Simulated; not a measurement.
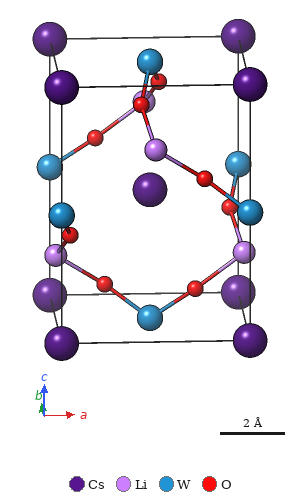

Lattice vibrations of crystalline CsLiWO4, space group I-4 (No. 82), at the zone centre. Style: ball-and-stick. Shown: the conventional cell (2 times the calculation's cell), from a free direction. Lengths and directions refer to the drawn axes. Only the shorter bonds are drawn.

All numbers below come from DFT PBE, scalar-relativistic, plane waves, PAW. Set-up: plane-wave cutoff 420 eV; k-point mesh 6 × 6 × 6; occupations gaussian; smearing width 0.05 eV; no spin polarisation.

Frequencies are those without the non-analytic (LO–TO) term.

> List the optical modes.

The calculation's cell holds 7 atoms, so there are 18 optical modes, in 13 levels. The optical modes span 5E + 5B + 3A. No level is unstable.

```
level  symmetry  frequency (cm⁻¹)                    activity
    1         E                38  infrared- and Raman-active
    2         B                47  infrared- and Raman-active
    3         E                59  infrared- and Raman-active
    4         A               110                Raman-active
    5         B               303  infrared- and Raman-active
    6         A               306                Raman-active
    7         E               307  infrared- and Raman-active
    8         B               317  infrared- and Raman-active
    9         B               407  infrared- and Raman-active
   10         E               418  infrared- and Raman-active
   11         B               821  infrared- and Raman-active
   12         E               824  infrared- and Raman-active
   13         A               939                Raman-active
```

The displacement patterns (one member of each degenerate set), 6 of the levels:

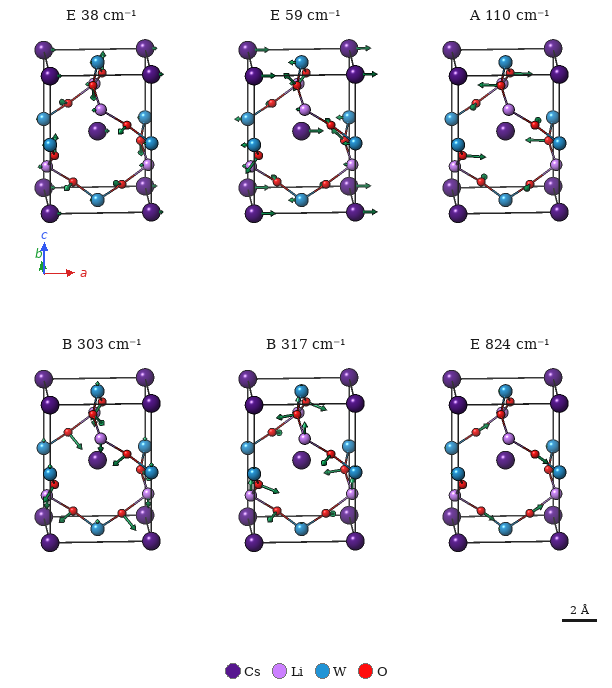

The PBE phonon run behind this took 8.1 min of wall time on 2 threads of Arm Neoverse N1, with a peak memory of 0.73 GiB. Command: `dft run input.yaml --threads 2 --pin off --max-ram 5120MiB --backend cpu --events-out ev --progress --plain --runs-dir out`. The host was shared with other jobs. The program was a development build.
